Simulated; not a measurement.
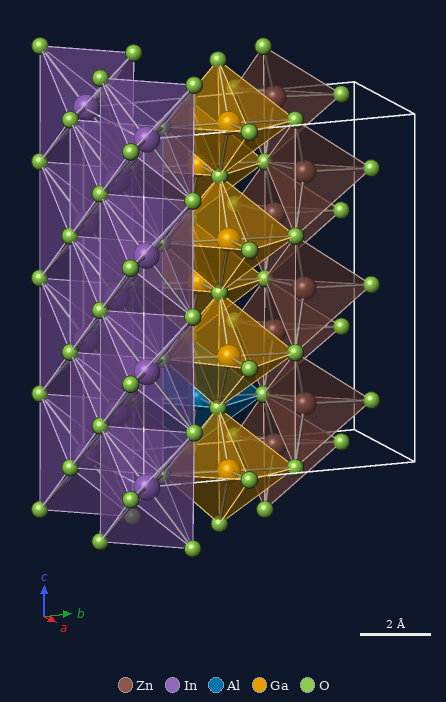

The structure as given in the input (polyhedral view of the cell of the calculation, seen slightly off an axis; polyhedra are completed across the faces of the cell).

AlZn$_{6}$In$_{6}$Ga$_{5}$O$_{24}$: single-point calculation (part 1 of 3)

System: AlZn$_{6}$In$_{6}$Ga$_{5}$O$_{24}$ (defect cell, 42 atoms in the cell).
Method: DFT PBE, scalar-relativistic, plane waves, PAW, spin-polarised.

The structure derives from a Materials Project entry.

## The input
```yaml
crystal:
  lattice:
    - [0.0, 5.820822, 1.0e-06]
    - [0.0, -1.940274, 8.713405]
    - [10.081961, 0.0, 0.0]
  atoms:
    - { symbol: Zn, position: [0.219950755, 0.6559017122, 0.3305521509] }
    - { symbol: Zn, position: [0.7151443256, 0.6563141565, 0.1663544088] }
    - { symbol: Zn, position: [0.2178090737, 0.6548884456, 0.6663690159] }
    - { symbol: Zn, position: [0.7181126953, 0.6552226703, 0.498783385] }
    - { symbol: Zn, position: [0.2199198017, 0.6559116211, 0.002161094] }
    - { symbol: Zn, position: [0.7181159742, 0.6552210507, 0.8339323505] }
    - { symbol: In, position: [0.0041623417, 0.0103520985, 0.331995944] }
    - { symbol: In, position: [0.502619751, 0.0119122309, 0.1663622035] }
    - { symbol: In, position: [0.0024952977, 0.0085511068, 0.6663592097] }
    - { symbol: In, position: [0.5030319878, 0.0089214208, 0.4994792414] }
    - { symbol: In, position: [0.0041602112, 0.0103556681, 0.0007284952] }
    - { symbol: In, position: [0.5030330874, 0.0089258791, 0.8332486935] }
    - { symbol: Al, position: [0.2872005744, 0.3601445385, 0.1663611655], spin: 0.2 }
    - { symbol: Ga, position: [0.2866634306, 0.3608774129, 0.4975442898] }
    - { symbol: Ga, position: [0.788005728, 0.3610852905, 0.3309256308] }
    - { symbol: Ga, position: [0.2866638086, 0.3608709258, 0.8351849783] }
    - { symbol: Ga, position: [0.7869607283, 0.3610543495, 0.6663685693] }
    - { symbol: Ga, position: [0.7880129563, 0.3610897677, 0.0018183195] }
    - { symbol: O, position: [0.2955031777, 0.8859969829, 0.332290039] }
    - { symbol: O, position: [0.7942385087, 0.8861313263, 0.1663584826] }
    - { symbol: O, position: [0.2945601907, 0.8852812436, 0.6663668834] }
    - { symbol: O, position: [0.7949230438, 0.8853502034, 0.4989202435] }
    - { symbol: O, position: [0.2954997397, 0.8860001248, 0.0004378863] }
    - { symbol: O, position: [0.7949233603, 0.8853462974, 0.8337770809] }
    - { symbol: O, position: [0.2129925659, 0.1383495613, 0.1663699183], spin: 0.2 }
    - { symbol: O, position: [0.2107813374, 0.1338585012, 0.4993605355] }
    - { symbol: O, position: [0.7125140288, 0.134503955, 0.3328956224] }
    - { symbol: O, position: [0.2107722362, 0.133861473, 0.8333812817] }
    - { symbol: O, position: [0.7107879921, 0.133222735, 0.6663632584] }
    - { symbol: O, position: [0.7125026518, 0.1344803894, -0.0001770387] }
    - { symbol: O, position: [0.1262478596, 0.3616887729, 0.3262365609], spin: 0.2 }
    - { symbol: O, position: [0.6085826808, 0.3610960625, 0.1663537277], spin: 0.2 }
    - { symbol: O, position: [0.1218818876, 0.3636386729, 0.6663696529] }
    - { symbol: O, position: [0.622363036, 0.3635073575, 0.4988138263] }
    - { symbol: O, position: [0.1262180461, 0.3616889744, 0.0064998857], spin: 0.2 }
    - { symbol: O, position: [0.6223587191, 0.3634985541, 0.8339189312] }
    - { symbol: O, position: [0.3621260543, 0.5831178125, 0.166366448], spin: 0.2 }
    - { symbol: O, position: [0.361566617, 0.5895111524, 0.4984076435] }
    - { symbol: O, position: [0.8643678452, 0.5890980815, 0.3316359053] }
    - { symbol: O, position: [0.3615669494, 0.5894979495, 0.8343455379] }
    - { symbol: O, position: [0.8621168218, 0.5904451661, 0.6663630132] }
    - { symbol: O, position: [0.8643765599, 0.5891245114, 0.0010793187] }
magnetization:
  spin_polarized: true
basis:
  ecutwfc: 420
  fft_grid_basis: typed
kpoints:
  mp_grid: { grid: [2, 2, 1] }
hamiltonian:
  xc: pbe
  pseudopotentials: { kind: paw }
scf:
  occupations: { method: gaussian, width: 0.05 }
output:
  forces: true
  stress: false
  eigenvalues: true
  bader: true
  write_density: true
  volumetric_format: npy
  populations: true
```

Run on 4 threads of Intel Xeon @ 2.50GHz (Skylake/Cascade Lake), 64 GiB of memory available, shared host.

Command:
```bash
dft run input.yaml --threads 4 --pin off --max-ram 10240MiB --backend cpu --events-out ev --progress --plain --runs-dir out
```

## Output
```
Warning: at least one further symmetry operation maps every atom of the structure, as the run holds it, onto an atom to within 3.52e-5 (fractional), and is not used: no operation is sought that the atoms, as the run holds them, miss by more than 2.00e-5, twice crystal.symmetry.tolerance (1.0e-5). The run uses 1 unitary operations. The run imposes no operation that its atoms and lattice do not hold. Figures that only the operations left out would make equal are not made equal, and some can differ by far more than the structure misses those operations by: interpolated phonon frequencies and what the tetrahedron methods give by atom among them (crystal.symmetry.tolerance lists what is known). If the more symmetric structure is meant (of a frozen-density pass: in the run whose state it reads), write the positions to more decimals or symmetrise them. If the atoms are displaced on purpose, the operation is rightly left out
Engine: dft, x86_64-unknown-linux-gnu
Pseudopotentials: kind: paw
Pseudopotential: Zn, paw, valence charge 12, recommended cutoff 420 eV (normal), Zn.paw
Pseudopotential: In, paw, valence charge 13, recommended cutoff 420 eV (normal), In.paw
Pseudopotential: Al, paw, valence charge 3, recommended cutoff 420 eV (normal), Al.paw
Pseudopotential: Ga, paw, valence charge 13, recommended cutoff 420 eV (normal), Ga.paw
Pseudopotential: O, paw, valence charge 6, recommended cutoff 420 eV (normal), O.paw
Functional definition: PBE
  parameter kappa = 0.804
  parameter beta = 0.06672455060314922
  exchange = pbe_x(kappa = kappa, mu = beta*pi^2/3)
  correlation = pbe_c(beta = beta)
Crystal: 42 atoms, lattice volume = 511.349 Å³
Basis set: ecut = 420 eV, 9999 PW (Γ), exchange–correlation on 80×120×144 points (8 copies of the dense FFT grid, shifted against one another)
Bands: 224, of which v1, the nominal top of the filled ones, is band 181 counted from 1 (180 counted from 0)
Symmetry: 1 space group operations
Space group: P1 (ITA 1), of the structure as read, at distance tolerance 8.0e-5 Å
Magnetic group: BNS 1.1 (UNI 1), of the structure as read, at distance tolerance 8.0e-5 Å
k-points: 4
Non-local potential: Zn, projectors of the file, l = 0: 2, l = 1: 2, l = 2: 3, l = 3: 1
Non-local potential: In, projectors of the file, l = 0: 2, l = 1: 2, l = 2: 2, l = 3: 2
Non-local potential: Al, projectors of the file, l = 0: 2, l = 1: 2, l = 2: 1
Non-local potential: Ga, projectors of the file, l = 0: 2, l = 1: 2, l = 2: 3, l = 3: 1
Non-local potential: O, projectors of the file, l = 0: 2, l = 1: 2, l = 2: 1
PAW form: soft (Blöchl's): semilocal exchange-correlation on the pseudo side does not see the compensation charge
PAW one-centre angular grid: Zn, 590 points (default); XC on 64 Gauss nodes
PAW one-centre angular grid: In, 590 points (default); XC on 64 Gauss nodes
PAW one-centre angular grid: Al, 110 points (default); XC on 64 Gauss nodes
PAW one-centre angular grid: Ga, 590 points (default); XC on 64 Gauss nodes
PAW one-centre angular grid: O, 110 points (default); XC on 64 Gauss nodes
Initial density: superposition of atomic densities (chi_scale 0.1, normalization cell, long waves kept (reshape's long-wave potential 0.68 eV rms))
Starting moments: Σ|m| = 1.2 μB on 6 of 42 sites
Initial wavefunctions: pseudopotential atomic-orbital guess
Functional: x = pbe(κ = 0.804, μ = 0.2195149727645171), c = pbe(β = 0.06672455060314922)
SCF iter   1: F=—  HF=-86593.088582 eV  |F-HF|=—  |Δ(HF+E_count)|=         —  Δρ=4.66e-2 (↑4.61e-2 ↓4.66e-2)  dr2=2.95e1  dr2_m=1.37e-1  M=0.000 μB ∫|m|=0.256 μB  β_m=0.30  ethr=3.10e-3  ⟨swp⟩=6.0  Hψ=6582  notcnv=0  defer=8
preconditioner: auto → Resta (q_TF=auto, 2.576 Å⁻¹)  ε∞=4.7  [insulator: Δε(μ)=1.122 eV  Ē_g=16.279 eV  σ=0.050 eV  W_gap=1.00  n_scr=154 (ndim 8)  ℏωp=31.2 eV  f_vac=0.002  D(μ)=0.00/eV (n_scr^D=0)  ε∞_Penn≈4.7]
spin=Collinear: Resta preconditioning applied to the charge; magnetization (m = ρ↑ − ρ↓) channel mixes plain (no charge-response kernel on spin).
SCF iter   2: F=—  HF=-86587.282663 eV  |F-HF|=—  |Δ(HF+E_count)|=    5.81e0  Δρ=2.91e-2 (↑2.88e-2 ↓2.91e-2)  dr2=1.25e1  dr2_m=7.60e-2  M=0.000 μB ∫|m|=0.195 μB  β_m=0.30  ethr=3.10e-3  ⟨swp⟩=2.0  Hψ=2937  notcnv=0  defer=287
SCF iter   3: F=—  HF=-86583.634743 eV  |F-HF|=—  |Δ(HF+E_count)|=    3.65e0  Δρ=9.05e-3 (↑9.05e-3 ↓8.56e-3)  dr2=1.04e0  dr2_m=4.24e-2  M=0.000 μB ∫|m|=0.149 μB  β_m=0.30  ethr=3.10e-3  ⟨swp⟩=2.0  Hψ=3110  notcnv=0  defer=296
SCF iter   4: F=—  HF=-86583.331162 eV  |F-HF|=—  |Δ(HF+E_count)|=   3.04e-1  Δρ=4.00e-3 (↑4.00e-3 ↓3.70e-3)  dr2=1.65e-1  dr2_m=2.36e-2  M=0.000 μB ∫|m|=0.115 μB  β_m=0.30  ethr=2.87e-4  ⟨swp⟩=2.0  Hψ=3356  notcnv=0  defer=304
SCF iter   5: F=—  HF=-86583.378543 eV  |F-HF|=—  |Δ(HF+E_count)|=   4.74e-2  Δρ=3.22e-3 (↑3.13e-3 ↓3.22e-3)  dr2=8.17e-2  dr2_m=1.32e-2  M=0.000 μB ∫|m|=0.091 μB  β_m=0.30  ethr=4.55e-5  ⟨swp⟩=2.0  Hψ=2304  notcnv=0  defer=304
SCF iter   6: F=—  HF=-86583.410125 eV  |F-HF|=—  |Δ(HF+E_count)|=   3.16e-2  Δρ=1.89e-3 (↑1.58e-3 ↓1.89e-3)  dr2=2.23e-2  dr2_m=7.49e-3  M=0.000 μB ∫|m|=0.072 μB  β_m=0.30  ethr=2.26e-5  ⟨swp⟩=2.2  Hψ=2720  notcnv=0  defer=296
SCF iter   7: F=—  HF=-86583.416089 eV  |F-HF|=—  |Δ(HF+E_count)|=   5.96e-3  Δρ=1.08e-3 (↑1.04e-3 ↓1.08e-3)  dr2=2.81e-3  dr2_m=4.28e-3  M=0.000 μB ∫|m|=0.057 μB  β_m=0.30  ethr=6.16e-6  ⟨swp⟩=2.0  Hψ=2826  notcnv=0  defer=296
Mixer restart at iter 7: flushing history
spin-set hold released at iteration 7 (site moments contracting): the magnetisation degrees of freedom join the quasi-Newton model from the next iteration; the mixer history was flushed
SCF iter   8: F=—  HF=-86583.417886 eV  |F-HF|=—  |Δ(HF+E_count)|=   1.80e-3  Δρ=8.03e-4 (↑7.84e-4 ↓8.03e-4)  dr2=1.45e-3  dr2_m=2.46e-3  M=0.000 μB ∫|m|=0.045 μB  β_m=0.65  ethr=7.77e-7  ⟨swp⟩=2.4  Hψ=2611  notcnv=0  defer=296
SCF iter   9: F=—  HF=-86583.421528 eV  |F-HF|=—  |Δ(HF+E_count)|=   3.64e-3  Δρ=1.41e-4 (↑1.22e-4 ↓1.41e-4)  dr2=1.78e-4  dr2_m=3.74e-5  M=0.000 μB ∫|m|=0.009 μB  β_m=0.77  ethr=4.02e-7  ⟨swp⟩=2.0  Hψ=2944  notcnv=0  defer=296
SCF iter  10: F=—  HF=-86583.421706 eV  |F-HF|=—  |Δ(HF+E_count)|=   1.78e-4  Δρ=8.40e-5 (↑8.40e-5 ↓7.76e-5)  dr2=1.14e-4  dr2_m=1.44e-6  M=0.000 μB ∫|m|=0.002 μB  β_m=0.69  ethr=4.92e-8  ⟨swp⟩=2.0  Hψ=2944  notcnv=0  defer=296
SCF iter  11: F=—  HF=-86583.421705 eV  |F-HF|=—  |Δ(HF+E_count)|=   1.05e-6  Δρ=1.83e-5 (↑1.82e-5 ↓1.83e-5)  dr2=8.25e-6  dr2_m=1.24e-7  M=0.000 μB ∫|m|=0.001 μB  β_m=0.82  ethr=3.15e-8  ⟨swp⟩=2.0  Hψ=2933  notcnv=0  defer=296
SCF iter  12: F=—  HF=-86583.422373 eV  |F-HF|=—  |Δ(HF+E_count)|=   6.68e-4  Δρ=1.50e-5 (↑1.50e-5 ↓1.48e-5)  dr2=3.27e-6  dr2_m=2.44e-9  M=0.000 μB ∫|m|=0.000 μB  β_m=0.90  ethr=2.28e-9  ⟨swp⟩=2.0  Hψ=2979  notcnv=0  defer=296
SCF iter  13: F=—  HF=-86583.422375 eV  |F-HF|=—  |Δ(HF+E_count)|=   1.86e-6  Δρ=9.45e-6 (↑9.35e-6 ↓9.45e-6)  dr2=1.44e-6  dr2_m=4.23e-10  M=0.000 μB ∫|m|=0.000 μB  β_m=0.76  ethr=9.02e-10  ⟨swp⟩=2.0  Hψ=2944  notcnv=0  defer=296
SCF iter  14: F=—  HF=-86583.422375 eV  |F-HF|=—  |Δ(HF+E_count)|=   2.69e-7  Δρ=1.69e-6 (↑1.49e-6 ↓1.69e-6)  dr2=3.19e-8  dr2_m=2.52e-9  M=0.000 μB ∫|m|=0.000 μB  β_m=0.79  ethr=2.76e-11  ⟨swp⟩=11.4  Hψ=10546  notcnv=0
SCF iter  15: F=—  HF=-86583.422375 eV  |F-HF|=—  |Δ(HF+E_count)|=   3.65e-8  Δρ=1.20e-6 (↑1.20e-6 ↓1.15e-6)  dr2=1.66e-8  dr2_m=1.11e-9  M=0.000 μB ∫|m|=0.000 μB  β_m=0.77  ethr=8.80e-12  ⟨swp⟩=3.0  Hψ=4492  notcnv=0
SCF iter  16: F=-86583.422375 eV  HF=-86583.422375 eV  |F-HF|=8.88e-10  |Δ(HF+E_count)|=   1.98e-9  Δρ=4.37e-7 (↑4.37e-7 ↓3.82e-7)  dr2=1.74e-9  dr2_m=3.12e-10  M=0.000 μB ∫|m|=0.000 μB  ethr=4.59e-12  ⟨swp⟩=3.0  Hψ=4070  notcnv=0
SCF 1 converged in 16 iterations: F = -86583.422375 eV  dr2 = 1.74e-9
  greatest PAW one-centre occupation: 0.998 electrons in one spin orbital (limit 2), on the Ga atom at site 16 (counted from 0), in its partial waves of l = 2
```

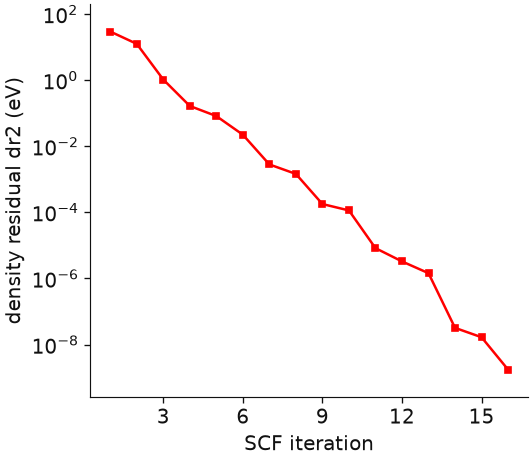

Convergence of the self-consistent field: density residual dr2 against the SCF iteration. The residual falls at every step.

```
WARN: the starting moments were not kept: the SCF closed with an absolute magnetisation of 3.0e-5 μB, where they sum to 1.2 μB in size (6 sites). That is at most 0.1 of that sum. Measured as dr2_m measures the in/out step, that magnetisation stands 8.3e-11 eV from none, at or under the dr2_threshold of 1.0e-7 eV: it is no larger than a step whose dr2_m would equal this threshold. The system may hold no moment; this SCF shows only that its start led to no more than that. To try another start: raise the starting moments (crystal.atoms[].spin, magnetization.per_species, magnetization.initial_magnetization, or on a non-collinear deck that types none of these the spinor_matrix: blocks that start its atoms; where the total moment is fixed, keep their sum and leave initial_magnetization as it is; typed ones take the place of any that the run laid by itself, positive ones on a crystal's lanthanoids without a Hubbard term where scf.initial_density.shell_occupations: [] is typed) or, if the notice of its spin-set hold's release reads "site moments contracting" or "site moments show no strong build", lengthen the hold (scf.mixing.spin_hold: { on: { confirm: 4 } }). Each may lead to a state that holds a moment. A second SCF, from the converged charge density, with the starting moments and any scf.initial_density.shell_occupations laid on it anew, would have followed, and was not run: the deck does not ask for one (magnetization.retry_lost_moments is false, the default). To let it run, set magnetization.retry_lost_moments: true and run the deck again, where that key's refused combinations let it; where memory then withholds it, that run's warning says so.
SCF converged after 16 iterations
Magnetization: 0.0000 μB (181.0000 up, 181.0000 down)
Absolute magnetization: 0.0000 μB (∫|ρ↑−ρ↓|, with the PAW one-centre terms)
Spin contamination: 0.0000 ħ² per cell (⟨S²⟩ above its minimum at these occupations)
Per-site moments (μB) at R_I (Å): [(-2.5449654262935423e-8, 0.8270629183144073), (-2.7488936077252477e-8, 0.8260487989768944), (-7.281815922179117e-9, 0.828096164427021), (-8.692943707606643e-9, 0.8271429521715133), (-2.549568913625124e-8, 0.82703783086461), (-8.712522167555814e-9, 0.8271347889092595), (2.4616997206138763e-8, 0.9151991392012553), (1.6892251695764666e-8, 0.9155445182461924), (-8.298139962229525e-9, 0.9144412676783228), (-1.3771718614615575e-8, 0.914815473123915), (2.4677513383846445e-8, 0.915178478508595), (-1.3755926477396127e-8, 0.9148339635987576), (2.934363058510212e-7, 0.7696741338048007), (4.161424709066621e-8, 0.8040126528940948), (9.104651669458581e-8, 0.8045552145296416), (4.159155420848689e-8, 0.804003041749269), (-8.904681383565935e-9, 0.8021056589062517), (9.115266026157077e-8, 0.804603586063712), (3.1046848669493787e-7, 0.8270629183144073), (2.9327444443236506e-7, 0.8260487989768944), (1.6567999638256117e-8, 0.828096164427021), (-5.193339922850646e-9, 0.8271429521715133), (3.1029318138814343e-7, 0.82703783086461), (-6.645064854331634e-9, 0.8271347889092595), (-2.9510442536404176e-6, 0.7971934612038118), (2.391058840399126e-7, 0.8160045806153449), (3.9635066440231455e-7, 0.8144379077846261), (2.3895183786740705e-7, 0.8159701219335802), (3.3406488702292e-10, 0.8188907317897379), (3.9663117191520643e-7, 0.8145397622606486), (-2.1220307858403595e-6, 0.7696886952767895), (-2.087668562964694e-6, 0.7709130874576837), (8.322726802831181e-8, 0.8021609237385243), (8.684311218185366e-8, 0.8021201908463436), (-2.1221909808800085e-6, 0.7696741338048007), (8.690507603940872e-8, 0.8021056589062517), (-2.6258301937049886e-6, 0.8014296123519753), (2.487540133972973e-7, 0.8217874537993572), (4.024400704610106e-7, 0.819547519990121), (2.48694594866717e-7, 0.8217628671232451), (1.4020378688763397e-8, 0.8245007323279355), (4.0195641427355013e-7, 0.8196268482784341)]
Free energy (F): -86583.422375 eV
Harris-Foulkes:  -86583.422375 eV  (|F-HF|=8.88e-10)
Internal energy: -86583.422375 eV  (E = F + TS)
E sigma→0 (E₀):  -86583.422375 eV
Fermi energy:    8.240336 eV
--- Per-component energies (eV) ---
  E_band       = -57.101847
  E_kinetic    = 7052.626579
  E_local      = -34070.121929  (includes V_loc(G=0)·N_el)
  E_nonlocal   = 9274.222952
  E_hartree    = 14221.384981
  E_xc         = -4240.496365
  E_vxc        = -3452.002218  (∫ρ·V_xc dr)
  E_paw        = -50216.149729  (= ΣΔE_a)
  E_vpaw       = -7304.653150  (= ΣTr[D̂ρ^β])
  E_aug_tail   = 0.055292  (compensation charges beyond the density's cutoff)
  E_ewald      = -28604.944156
  E_smearing   = -0.000000  (= −TS)
  E_closure    = -0.000000  (closes the sum)
  Σ components = -86583.422375   (vs F -86583.422375, Δ=0.00e0)
--- Forces (eV/Å), atoms counted from 1 ---
  atom   1  Zn     0.00540131    -0.00326198    -0.00332336
  atom   2  Zn     0.00043347     0.00407646    -0.00191147
  atom   3  Zn     0.00039256    -0.00335394    -0.00040659
  atom   4  Zn     0.00448101     0.00081966     0.00031926
  atom   5  Zn    -0.00384553    -0.00183101    -0.00346301
  atom   6  Zn    -0.00427900     0.00025375     0.00070897
  atom   7  In     0.01004619    -0.00426721    -0.00400481
  atom   8  In     0.00012931     0.00667898    -0.00878884
  atom   9  In     0.00041586    -0.00425841    -0.00112856
  atom  10  In     0.00777776     0.00433740    -0.00083880
  atom  11  In    -0.01033886    -0.00436112    -0.00468883
  atom  12  In    -0.00812224     0.00432592    -0.00119573
  atom  13  Al     0.00053856     0.00175639    -0.00155355
  atom  14  Ga     0.00157169     0.00540526     0.00346396
  atom  15  Ga    -0.00132057    -0.00473905     0.00451431
  atom  16  Ga    -0.00053745     0.00499978     0.00370430
  atom  17  Ga    -0.00018251     0.00161426    -0.00284646
  atom  18  Ga    -0.00116475    -0.00565997     0.00393370
  atom  19  O     -0.00691714    -0.00591930     0.00389395
  atom  20  O      0.00036857    -0.00316895     0.00734701
  atom  21  O     -0.00007961     0.00627468     0.00173647
  atom  22  O     -0.00241805     0.00214856     0.00826025
  atom  23  O      0.00688325    -0.00613440     0.00392882
  atom  24  O      0.00358376     0.00215739     0.00861249
  atom  25  O     -0.00045890     0.00108406     0.00649455
  atom  26  O     -0.00268334    -0.00245376    -0.00271414
  atom  27  O     -0.00451127     0.00261957    -0.00417861
  atom  28  O      0.00178808    -0.00220337    -0.00300102
  atom  29  O     -0.00027251    -0.00165497    -0.00220041
  atom  30  O      0.00509162     0.00283819    -0.00206705
  atom  31  O     -0.00071244    -0.00055978     0.00028256
  atom  32  O      0.00078359     0.00067513     0.00286398
  atom  33  O     -0.00055604     0.00383713    -0.00069423
  atom  34  O     -0.00261105     0.00075024     0.00154698
  atom  35  O      0.00065556     0.00039392    -0.00005641
  atom  36  O      0.00338115     0.00154541     0.00174784
  atom  37  O     -0.00089837    -0.00011778    -0.01038578
  atom  38  O     -0.00276750     0.00033516    -0.00133738
  atom  39  O     -0.00309600    -0.00266759    -0.00094657
  atom  40  O      0.00087859     0.00022417    -0.00071853
  atom  41  O     -0.00024932     0.00058026     0.00179807
  atom  42  O      0.00342053    -0.00313734    -0.00278431
  max |Σ_I F_I| component: 7.69e-5 eV/Å
--- Band table (eV; the first three rows and the last of 8) ---
```

The run behind this (42 atoms in its input) needed 3.6 min of wall time on 4 threads of Intel Xeon Platinum 8259CL (Skylake/Cascade Lake). The machine was shared, so the time is rough. The program was a development build.
